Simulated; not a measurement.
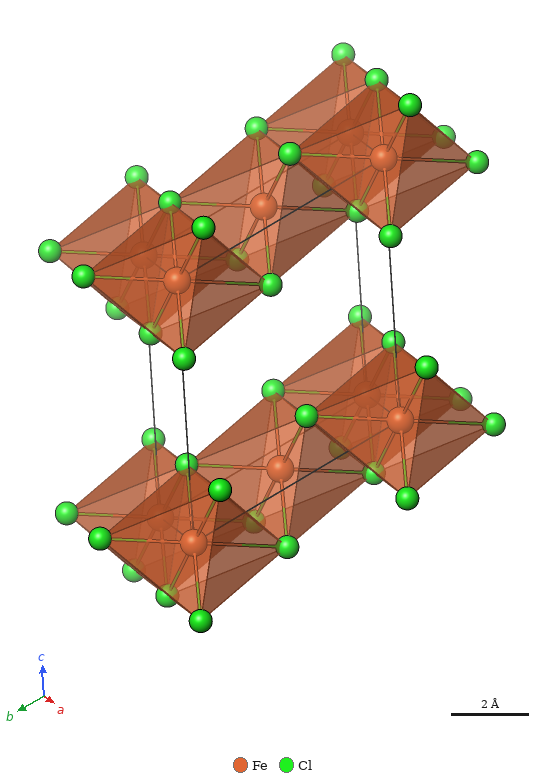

Figure 1. The structure (polyhedral view of the reduced cell, seen slightly off an axis; polyhedra are completed across the faces of the cell).

# Single-point calculation, with input and output: FeCl$_{2}$ (part 1 of 3)

The run: single-point calculation of FeCl$_{2}$ (6 atoms in the cell). Method and program: DFT, r2SCAN, plane waves, PAW, Ueff = 8 eV on Fe d.

The structure derives from an entry of the Crystallography Open Database. The run did not end well.

### The input
```yaml
crystal:
  lattice:
    - [1.818908, 3.150439, 5.81949]
    - [-1.818908, 3.150439, 0.0]
    - [1.818908, 3.150439, -5.81949]
  atoms:
    - { symbol: Fe, position: [0.0, 0.0, 0.0], spin: 3.6 }
    - { symbol: Fe, position: [0.5, 0.0, 0.5], spin: 3.6 }
    - { symbol: Cl, position: [0.286315, 0.33334, 0.047015] }
    - { symbol: Cl, position: [0.786315, 0.33334, 0.547015] }
    - { symbol: Cl, position: [0.213685, 0.66666, 0.452985] }
    - { symbol: Cl, position: [0.713685, 0.66666, 0.952985] }
kpoints:
  mp_grid: { grid: [5, 5, 5], shift: [0, 0, 0] }
magnetization:
  spin_polarized: true
scf:
  occupations: { method: cold, width: 0.1 }
hamiltonian:
  pseudopotentials: { kind: paw }
  xc: r2scan
  hubbard: { sites: [{ species: Fe, l: d, u_eff: 8.0 }], double_counting: fll }
basis:
  ecutwfc: 500
output:
  forces: true
  stress: true
  eigenvalues: true
  write_density: true
  write_potential: true
  elf: true
  volumetric_format: npy
```

Hardware: 1 thread of Intel Xeon (Sapphire Rapids), 192 GiB of memory available, shared host.

Launch command:
```bash
dft run input.yaml --threads 1 --pin off --max-ram 2560MiB --backend cpu --events-out ev --progress --plain --runs-dir out
```

### What the program printed
```
Warning: the atoms were moved onto the symmetric positions of the space group found under crystal.symmetry.tolerance 1.0e-5 (fractional; no operation is sought that the atoms, as they stand in a round, miss by more than twice it, and no atom is moved by as much as it), and the run uses the moved positions. Before a round's move an operation carried an atom to 3.64e-5 Å from where it should land, the largest such distance. Atom 2 (counting from 0) moved farthest, by 1.82e-5 Å; the longest move in fractions of the cell, of whichever atom, is 0.49 of the tolerance, in 1 round. To run the atoms as typed, lower crystal.symmetry.tolerance until the operations that they miss are no longer found, or set crystal.symmetry.detect: false (a key that needs symmetry detection or time reversal refuses this as the deck is read). The positions used, in the order of the run's atom list: position: [0.0, 0.0, 0.0]; position: [0.5, 0.0, 0.5]; position: [0.286315, 0.33333500000000005, 0.047015]; position: [0.786315, 0.33333500000000005, 0.547015]; position: [0.213685, 0.666665, 0.452985]; position: [0.713685, 0.666665, 0.952985]; The lattice was moved too: crystal.lattice misses the space group found at crystal.symmetry.tolerance 1.0e-5 in a digit that the deck types, which is why this is a warning: making the lattice exact moves one of its numbers by a whole unit of that number's last typed decimal, or more. The operation that it misses by the most changes a squared length by the fraction 1.14e-6. The run uses the lattice that is a stretch of the typed one, with no rotation, onto the one that keeps every operation to a double's rounding (on a very oblique basis the stretch itself rounds by more); the deck's lattice vector that moved farthest moved by 1.04e-6 Å. To run the lattice as typed, set crystal.symmetry.tolerance under 1.13e-6, the least fraction by which an operation that the lattice misses changes a squared length (the same key also sets how far an atom may lie from its image, so lowering it can lose operations that the atoms keep only within it), or set crystal.symmetry.detect: false, as for the atoms. crystal.lattice made exact, in Å and degrees: [[1.8189079999999263, 3.1504400351469584, 5.81949], [-1.8189071035368425, 3.1504395175734152, 0.0], [1.8189079999999263, 3.1504400351469584, -5.81949]]. Pasted over the deck's crystal.lattice, beside positions in fractional coordinates, it runs the same cell (given as lengths and angles, that cell in the form's own orientation, a rigid turn of the misfit's size from the one run here, for which a checkpoint.post_process_only pass over this run's state can be refused: where this run relaxes nothing, give such a pass this deck's own crystal.lattice, as typed; behind a relaxation, as crystal.lattice, the state's own cell, identity.cell in its checkpoint.json), and a matrix so pasted ends this notice, except on a very skew basis of the lattice, where the rounding of the pasted numbers themselves can read as a misfit: the cell is then moved again, and that move is told again. The lattice as run is in this notice's lattice.as_run_ang field (Run.prep()["deck_notices"] in Python, the deck_notice line of an events file, deck_notices of dft run --dry-run=json, or deck_notices in record.json in the deck's checkpoint.write directory).
Fe: projections on atomic orbitals take those of the free atom [Ne] 3s2 3p6 3d6 4s2, of charge +0.00 (hamiltonian.pseudopotentials.projection_atoms); the dataset's partial waves leave at most 1.1e-6 of an orbital's norm unspanned inside its sphere
Cl: projections on atomic orbitals take those of the free atom [Ne] 3s2 3p5, of charge +0.00 (hamiltonian.pseudopotentials.projection_atoms); the dataset's partial waves leave at most 2.1e-7 of an orbital's norm unspanned inside its sphere
Engine: dft, x86_64-unknown-linux-gnu
Pseudopotentials: kind: paw
Pseudopotential: Fe, paw, valence charge 16, recommended cutoff 500 eV (meta_gga), Fe.paw
Pseudopotential: Cl, paw, valence charge 7, recommended cutoff 500 eV (meta_gga), Cl.paw
Functional definition: r2SCAN
  parameter k0 = 0.174
  parameter k1 = 0.065
  parameter a1 = 4.9479
  exchange = r2scan_x(k0 = k0, k1 = k1, a1 = a1)
  correlation = r2scan_c
Crystal: 6 atoms, lattice volume = 133.391 Å³
Basis set: ecut = 500 eV, 3409 PW (Γ), exchange–correlation on 216×108×216 points (64 copies of the dense FFT grid, shifted against one another)
Bands: 41, of which v1, the nominal top of the filled ones, is band 30 counted from 1 (29 counted from 0)
Symmetry: 8 space group operations
Space group: P-3m1 (ITA 164), of the structure as read, at distance tolerance 5.1e-5 Å
Magnetic group: BNS 164.85 (UNI 1315), of the structure as read, at distance tolerance 5.1e-5 Å
k-points: 39 of 125
Non-local potential: Fe, projectors of the file, l = 0: 3, l = 1: 2, l = 2: 3, l = 3: 1
Non-local potential: Cl, projectors of the file, l = 0: 2, l = 1: 2, l = 2: 2
PAW form: soft (Blöchl's): semilocal exchange-correlation on the pseudo side does not see the compensation charge
PAW frozen core: Fe, regenerated for the run's functional (the file was generated under x = pbe(κ = 0.804, μ = 0.2195149727645171), c = pbe(β = 0.06672455060314922))
PAW frozen core: Cl, regenerated for the run's functional (the file was generated under x = pbe(κ = 0.804, μ = 0.2195149727645171), c = pbe(β = 0.06672455060314922))
PAW one-centre angular grid: Fe, 590 points (default); XC on 160 Gauss nodes
PAW one-centre angular grid: Cl, 302 points (default); XC on 160 Gauss nodes
Initial density: superposition of atomic densities (chi_scale 0.1, normalization cell, long waves kept (reshape's long-wave potential 0.21 eV rms))
Starting moments: Σ|m| = 7.2 μB on 2 of 6 sites
Initial wavefunctions: pseudopotential atomic-orbital guess
Functional: x = r2scan, c = r2scan; τ floored in thin density (d = 2e-4 eV/Å³)
```

The run behind this (6 atoms in its input) was stopped at its time limit after 14 min of wall time on one thread of Intel Xeon Platinum 8488C (Sapphire Rapids). The machine was shared with other jobs. The program was a development build.
